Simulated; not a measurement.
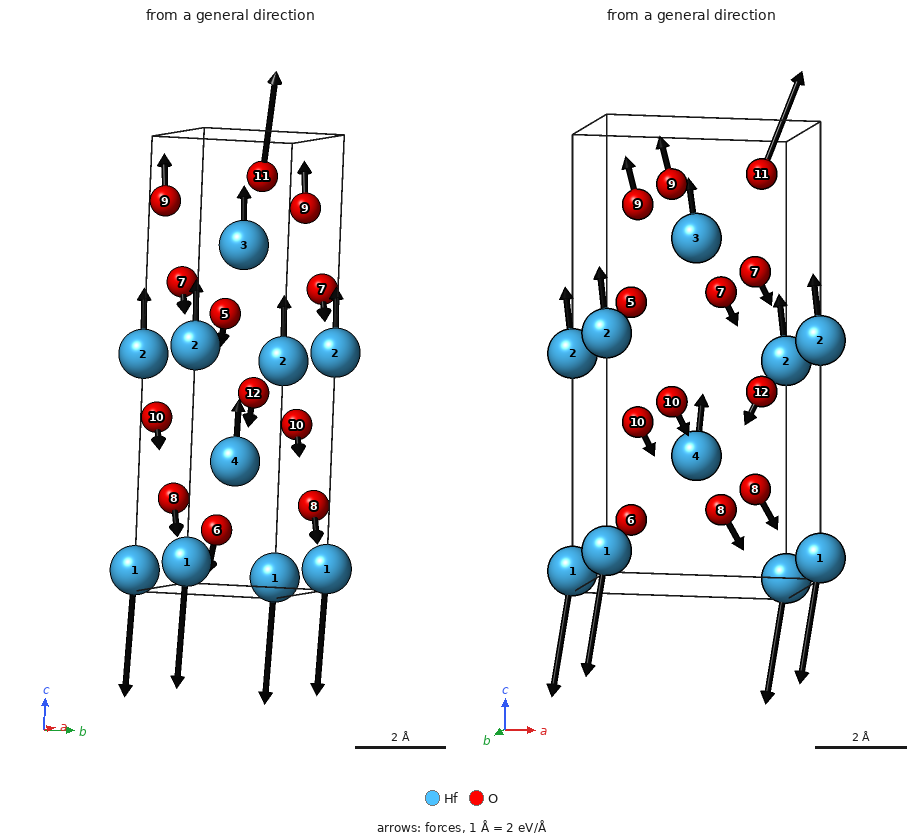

Crystal structure, spheres-only style, seen from two general directions. The edges of the simulation cell are marked. The arrows are the computed forces on the atoms.

System: HfO₂. All computed values are from DFT r2SCAN, scalar-relativistic, plane waves, PAW. Settings: 500 eV cutoff, k-points on a 5×7×3 grid, Gaussian smearing of 0.05 eV, no spin polarisation.

Judging by the arrows, is the geometry relaxed?

Answer. No. The atoms still feel forces of up to about 4.7 eV/Å, far above a usual threshold of 0.01 to 0.03 eV/Å.

Origin of the cell: a structure listed in the Materials Project. The crystal was then opened or pressed together across a cut. The program was used for an electronic-structure calculation on it.

The r2SCAN single point behind this (12 atoms in its input) took 70 s (wall time) on 2 threads of Arm Neoverse V1, with a peak memory of 0.9 GiB. The host was shared, so the time is rough. The program was a development build.
